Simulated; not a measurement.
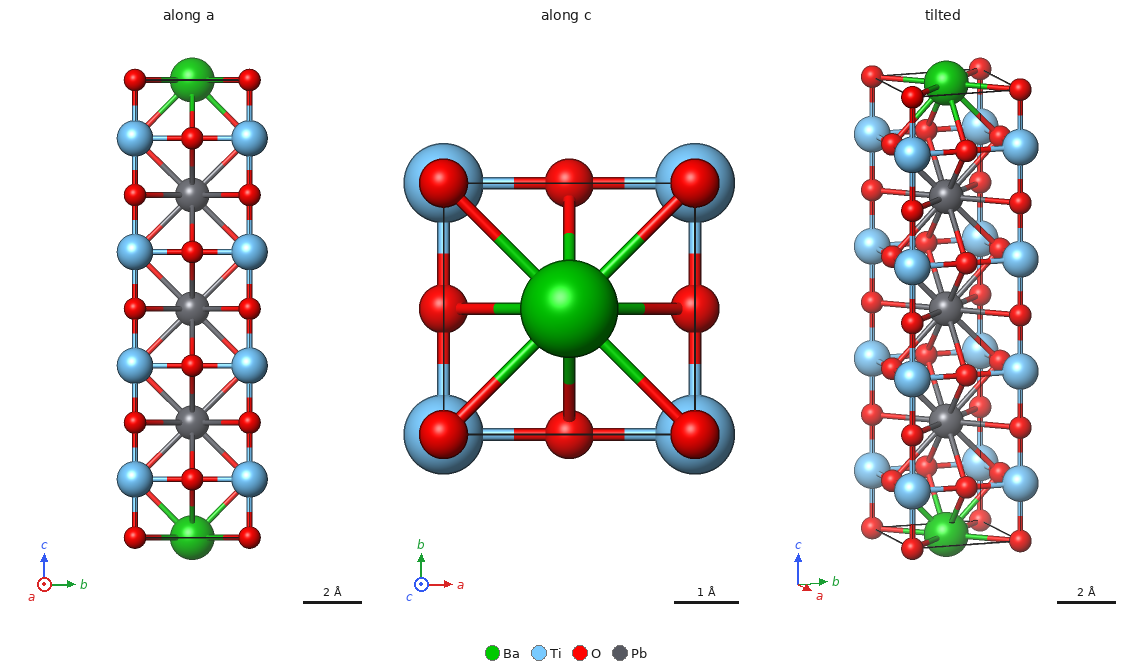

The crystal in a ball-and-stick representation, seen along the a axis, along the c axis and slightly off an axis. The edges of the conventional unit cell are marked. Cell: a = 3.981 Å, b = 3.981 Å, c = 15.908 Å, α = 90.00°, β = 90.00°, γ = 90.00°.

Its composition is BaTi4Pb3O12. It is primitive tetragonal, space group P4/mmm (No. 123). With Z = 1, the cell contains 1 Ba, 4 Ti, 3 Pb, 12 O. Ba bonds to twelve O in a cuboctahedral arrangement at about 2.8 Å. Around each Ti lie six O in an octahedral arrangement at about 2.0 Å. Each Pb atom is coordinated by twelve O in a cuboctahedral arrangement at about 2.8 Å. The numbers of neighbours within bonding distance are O 6. The bonds build a three-dimensional framework.

The model was built from a structure based on an entry of the Crystallography Open Database. It is drawn as it came out of a relaxation with DFT PBE, scalar-relativistic, plane waves, PAW.

The PBE cell relaxation behind this (20 atoms in its input) needed 4.5 min (wall time) on 2 threads of Arm Neoverse V1, with a peak memory of 1 GiB. The host was shared, and the program was a development build.
